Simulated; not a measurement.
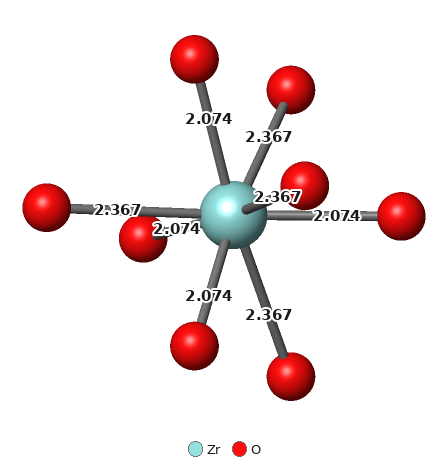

The surroundings of site Zr1 (at 0.000, 0.000, 0.000) in ZrO₂ (P4_2/nmc, No. 137), with bond lengths in Å.

Source of the atomic positions: the end point of a relaxation with the program, DFT, PBEsol, plane waves, PAW.

```xyz
6
Lattice="3.5845 0.0000 0.0000 0.0000 3.5845 0.0000 0.0000 0.0000 5.1773" Properties=species:S:1:pos:R:3 pbc="T T T"
Zr    0.0000    0.0000    0.0000
Zr    1.7923    1.7923    2.5886
O     0.0000    1.7923    1.5456
O     0.0000    1.7923    4.1343
O     1.7923    0.0000    3.6317
O     1.7923    0.0000    1.0430
```

Bond valence s = exp((R0 − d)/b), R0 fitted to published crystal structures with b = 0.37 Å; R0 in Å: Zr4+–O 1.933.

Q: Calculate the bond-valence sum of Zr1 from the bonds drawn.

A: 4 × 0.683 + 4 × 0.309 = 3.97 v.u., against a formal valence of 4: a close match.

Q: And over the whole structure?

A:
```csv
site,"x, y, z",formal valence,bond-valence sum,difference
Zr1,"0.000, 0.000, 0.000",+4,4.02,0.02
O1,"0.000, 0.500, 0.299",−2,2.01,0.01
```

These sums include all anions within 5 Å. The global instability index (root mean square of the differences over all atoms) is 0.02 v.u.: little strain.

Time and hardware: a run of the PBEsol relaxation behind this (6 atoms in its input) needed 15 s of wall time on 2 threads of Intel Xeon Platinum 8488C (Sapphire Rapids), with a peak memory of 0.45 GiB. The host was shared with other jobs. The program was a development build.
